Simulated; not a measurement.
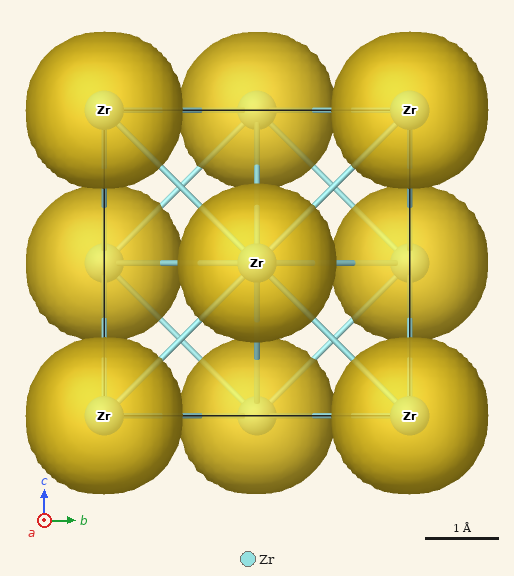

Figure. Zr. Isosurface of the valence charge density (pseudo) at 0.4 e/Å³ (yellow), seen along the a axis. Sticks mark near contacts.

Space group Fm-3m; changed on purpose from its base cell (Mo replaced by Zr, lengths x 1.082, strained and moved within the space group); computed pressure about 19 GPa in this cell.

All numbers below come from DFT PBEsol, scalar-relativistic, plane waves, PAW.

Core electrons are frozen (PAW), and the valence fields are smoothed inside the atomic spheres.

Input

```
crystal:
  lattice:
    - [0.0, 2.1190018436, 2.1190018436]
    - [2.1190018436, 0.0, 2.1190018436]
    - [2.1190018436, 2.1190018436, 0.0]
  atoms:
    - { symbol: Zr, position: [0.0, 0.0, 0.0] }
basis:
  ecutwfc: 420
kpoints:
  mp_grid: { grid: [18, 18, 18] }
hamiltonian:
  xc: pbesol
scf:
  occupations: { method: gaussian, width: 0.1 }
output:
  forces: true
  stress: true
  eigenvalues: true
  populations: true
  write_density: true
  write_potential: true
  elf: true
  volumetric_format: npy
```

Launched as:

```sh
dft run input.yaml --threads 1 --pin off --max-ram 1331MiB --backend cpu --events-out ev --progress --plain --runs-dir out
```

Below, planes, directions and counts refer to the conventional cell (a = 4.24 Å, b = 4.24 Å, c = 4.24 Å, α = 90.00°, β = 90.00°, γ = 90.00°).

### How is the density connected at this value?

At this value the density breaks into separate islands; it holds about 75 % of the electrons treated as valence (semicore included). It bridges none of the near contacts. It is pinched off along the shortest Zr–Zr (3.00 Å) contacts. On the grid the lowest density along these lines, outside the cores, is 0.22 e/Å³ (Zr–Zr, 3.00 Å).

Timing: the PBEsol single point behind this took 5.3 s on one thread (processor not recorded). The program was a development build.
